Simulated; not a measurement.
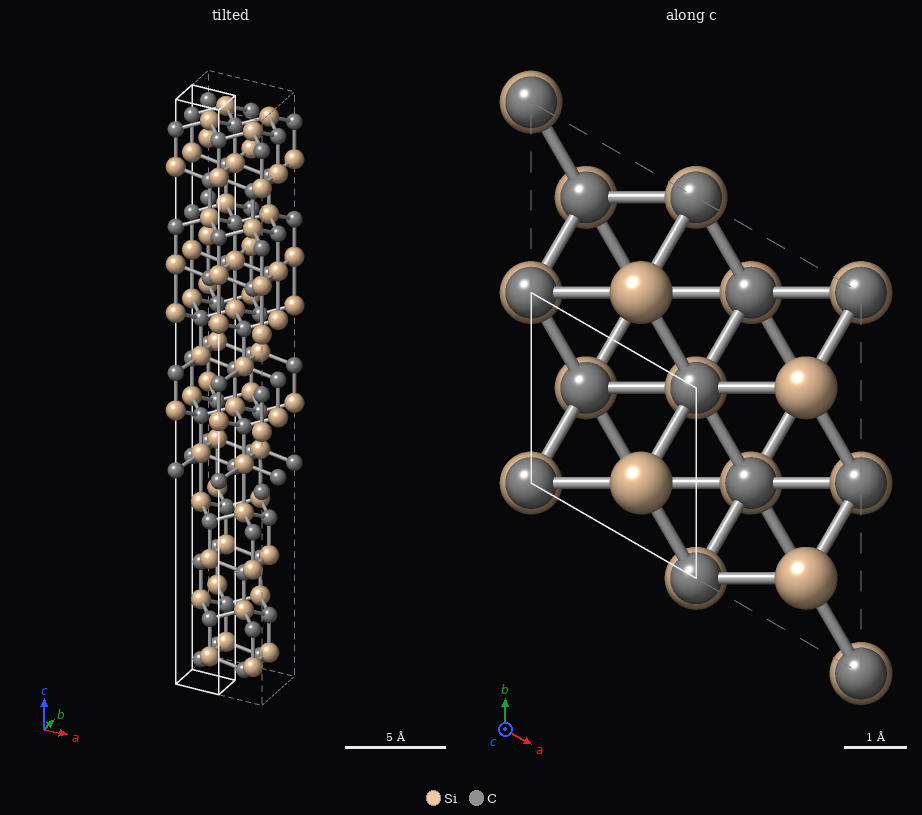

Drawn in the ball-and-stick manner and seen slightly off an axis and along the c axis. A 2×2×1 array of cells is drawn; the conventional unit cell has the solid edges. Cell: a = 3.076 Å, b = 3.076 Å, c = 30.288 Å, α = 90.00°, β = 90.00°, γ = 120.00°.

State composition, symmetry and coordination.

Chemical formula SiC. The symmetry is that of R3m (No. 160), on a rhombohedral (trigonal R) lattice. The cell comprises 12 formula units: 12 Si, 12 C. Coordination numbers (contacts within bonding distance): Si 4 to 5 (mean 4.2) and C 3 to 4 (mean 3.8).

Its origin is a structure as deposited in the Crystallography Open Database. The cell was then strained or its atoms displaced on purpose. It was run through an electronic-structure code as a DFT input.

At this level of theory the run's own cell isn't at rest (stretched, at -6 GPa and force components up to 1.0 eV/Å), so its distances can differ from those at equilibrium, the more so the softer the solid.

Run time: the LDA single point behind this (8 atoms in its input) took 6.6 s of wall time on 2 threads of Intel Xeon Platinum 8488C (Sapphire Rapids), with a peak memory of 0.43 GiB. The host was shared, and the program was a development build.
